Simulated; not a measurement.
Cell and atoms:

```cif
data_structure
_symmetry_space_group_name_H-M 'P 1'
_symmetry_Int_Tables_number 1
_cell_length_a 3.1214
_cell_length_b 3.1214
_cell_length_c 16.5462
_cell_angle_alpha 90.000
_cell_angle_beta 90.000
_cell_angle_gamma 90.000
_cell_volume 161.21
loop_
_atom_site_label
_atom_site_type_symbol
_atom_site_fract_x
_atom_site_fract_y
_atom_site_fract_z
_atom_site_occupancy
Al1 Al 0.00000 0.50000 0.45371 1
Al2 Al 0.50000 0.00000 0.19918 1
Al3 Al 0.00000 0.50000 0.96278 1
Al4 Al 0.50000 0.00000 0.70825 1
Al5 Al 0.50000 0.00000 0.03722 1
Al6 Al 0.00000 0.50000 0.80082 1
Al7 Al 0.50000 0.00000 0.54629 1
Al8 Al 0.00000 0.50000 0.29175 1
Ru1 Ru 0.50000 0.00000 0.37273 1
Ru2 Ru 0.00000 0.50000 0.11820 1
Ru3 Ru 0.50000 0.00000 0.88180 1
Ru4 Ru 0.00000 0.50000 0.62727 1
```

### Give a crystallographic description of this input.

The stoichiometry is Al$_{2}$Ru. Symmetry: P4/nmm (No. 129), primitive tetragonal lattice. There are 12 atoms in the cell: 8 Al, 4 Ru.

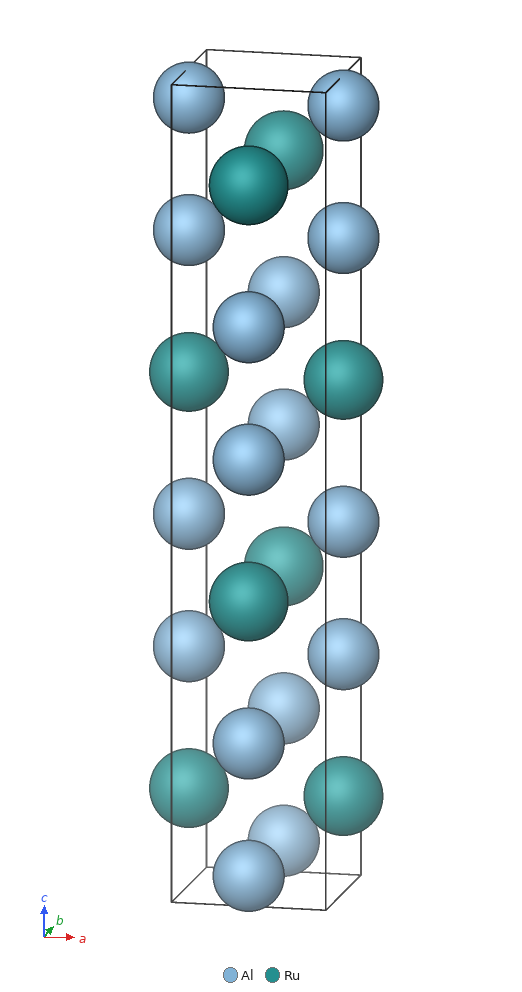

A spheres-only rendering, viewed slightly off an axis. The lines enclose the conventional unit cell; boundary atoms appear with their images.

Its origin is a structure listed in the Materials Project. The crystal was then opened or pressed together across a cut. It went into a calculation with the program.

At this level of theory the run's own cell isn't at rest (forces up to 1.5 eV/Å), so its distances can differ from those at equilibrium, the more so the softer the solid.

The PBEsol single point behind this (12 atoms in its input) took 13 s (wall time) on 2 threads of Intel Xeon Platinum 8488C (Sapphire Rapids), with a peak memory of 0.81 GiB. Command: `dft run input.yaml --threads 2 --pin off --max-ram 5120MiB --backend cpu --events-out ev --progress --plain --runs-dir out`. The host was shared, and the program was a development build.
